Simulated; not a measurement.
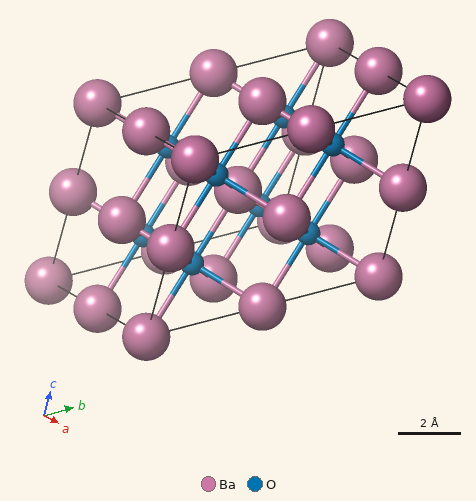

Starting frame of a dynamics run of a 16-atom cell of BaO (set up in Fm-3m). Style: ball-and-stick. Shown: the reduced simulation cell, slightly off an axis. Bonds to atoms that aren't drawn are left out. Lengths and directions refer to the drawn axes.

All numbers below come from DFT PBE, scalar-relativistic, plane waves, PAW.

Input file:
```yaml
crystal:
  lattice:
    - [0.0, 5.6078705233, -5.6078705233]
    - [-5.6078705233, 0.0, -5.6078705233]
    - [-5.6078705233, 5.6078705233, 0.0]
  atoms:
    - { symbol: Ba, position: [0.5, 0.5, 0.0] }
    - { symbol: Ba, position: [0.0, 0.5, 0.0] }
    - { symbol: Ba, position: [0.5, 0.0, 0.0] }
    - { symbol: Ba, position: [0.0, 0.0, 0.0] }
    - { symbol: Ba, position: [0.5, 0.5, 0.5] }
    - { symbol: Ba, position: [0.0, 0.5, 0.5] }
    - { symbol: Ba, position: [0.5, 0.0, 0.5] }
    - { symbol: Ba, position: [0.0, 0.0, 0.5] }
    - { symbol: O, position: [0.75, 0.75, 0.25] }
    - { symbol: O, position: [0.25, 0.75, 0.25] }
    - { symbol: O, position: [0.75, 0.25, 0.25] }
    - { symbol: O, position: [0.25, 0.25, 0.25] }
    - { symbol: O, position: [0.75, 0.75, 0.75] }
    - { symbol: O, position: [0.25, 0.75, 0.75] }
    - { symbol: O, position: [0.75, 0.25, 0.75] }
    - { symbol: O, position: [0.25, 0.25, 0.75] }
basis:
  ecutwfc: 420
kpoints:
  mp_grid: { grid: [2, 2, 2], shift: [0.5, 0.5, 0.5] }
hamiltonian:
  xc: pbe
scf:
  occupations: { method: fermi_dirac, width: 0.1551 }
  lower_state_search: "off"
  convergence: { dr2_threshold: 1.0e-07 }
output:
  forces: true
  stress: true
md:
  timestep: 1.0
  n_steps: 36
  ensemble: nve
  temperature: 1800.0
  initial_velocities: maxwell_boltzmann
  seed: 39738
```

Command:
```bash
dft run input.yaml --threads 4 --pin off --max-ram 5120MiB --backend cpu --events-out ev --progress --plain --runs-dir out
```

**What does the trajectory do?**

The mean temperature in the second half is 1043 K (standard deviation 186 K). The potential energy is still drifting at the end, so the run hasn't reached equilibrium. The potential energy in the second half lies on average 91.8 meV per atom above the first frame. The mean pressure there is 2.3 GPa. In the second half of the run the atoms are, in the root-mean-square, this far from where they began (common drift taken out): O 0.34 Å, Ba 0.16 Å. The run lasts only 36 fs, too short to tell vibration from diffusion. The total energy stays between −0.00069 and 0.034 meV per atom of its start. A straight-line fit has a slope that amounts to +0.045 meV per atom over 36 fs (under 0.1 % of the mean kinetic energy), and the ripple about it is under 0.1 % of the kinetic energy's fluctuation. With a drift under 2 % and a ripple under 7 %, the integration is accurate.

Along the run (each row but the first and the last is the mean over the interval that it begins):

| time (fs) | potential energy (meV/atom) | T (K) | p (GPa) |
| --- | --- | --- | --- |
| 0.0 | 0.0 | 1800 | -0.1 |
| 4.0 | 5.4 | 1755 | 0.0 |
| 8.0 | 15.6 | 1671 | 0.3 |
| 12.0 | 30.5 | 1549 | 0.7 |
| 16.0 | 48.8 | 1398 | 1.1 |
| 20.0 | 68.7 | 1233 | 1.7 |
| 24.0 | 88.0 | 1074 | 2.2 |
| 28.0 | 104.6 | 937 | 2.7 |
| 32.0 | 117.1 | 834 | 3.1 |
| 36.0 | 122.8 | 787 | 3.3 |

The paths of the atoms, magnified 2 times:

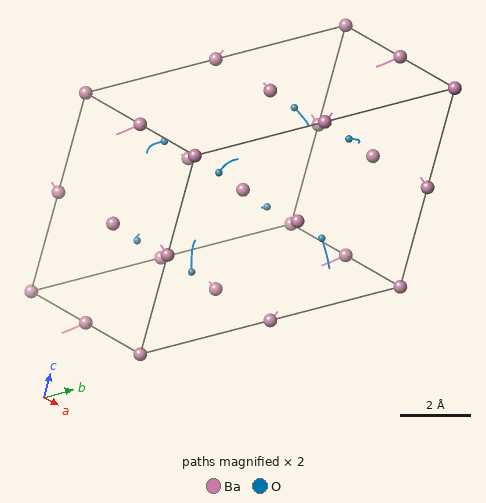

The run took 2.8 min on 4 threads of Arm Neoverse N1, with other jobs on the host, peak memory 0.96 GiB.
